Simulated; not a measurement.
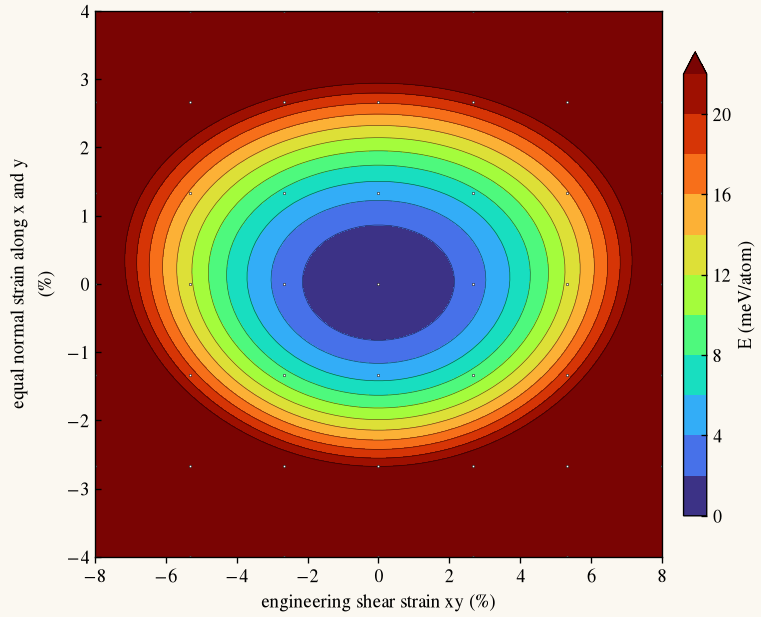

AlGaAs₂ (R3m, No. 160; 4 atoms in the cell). The energy is mapped over two homogeneous strains. The first coordinate is: engineering shear strain xy; the second: equal normal strain along x and y. Nothing is relaxed (fractional coordinates fixed). The scan uses a 7 × 7 grid; 28 points were computed and 21 follow by symmetry. Points are written as (first, second). Energies are in meV/atom, from the lowest grid point. The calculation used an electronic-structure code, DFT LDA, scalar-relativistic, plane waves, PAW. Settings: cutoff 420 eV, k-mesh 9×9×9, gaussian smearing 0.05 eV, no spin polarisation.

The picture shows filled contours, dots at the grid points, one colour for all values above the top of the scale. Between grid points the surface is interpolated.

**Where is the minimum, and how stiff is the crystal against these two strains (in GPa)?**

The interpolated minimum is at 0.0 % and 0.0 %. Divided by the cell volume of 88.6 Å³, the second derivatives of the energy there are about 63 GPa along the first strain and 410 GPa along the second, with a cross term of about 0 GPa (clamped ions). Round the minimum the two coordinates are nearly uncoupled.

Time and hardware: the run behind this (4 atoms in its input) took 15 min of wall time on one thread of Intel Xeon 6975P-C (Granite Rapids). Command: `dft run input.yaml --threads 1 --pin off --max-ram 2048MiB --backend cpu --events-out ev --progress --plain --runs-dir out`. The host was shared, and the program was a development build.
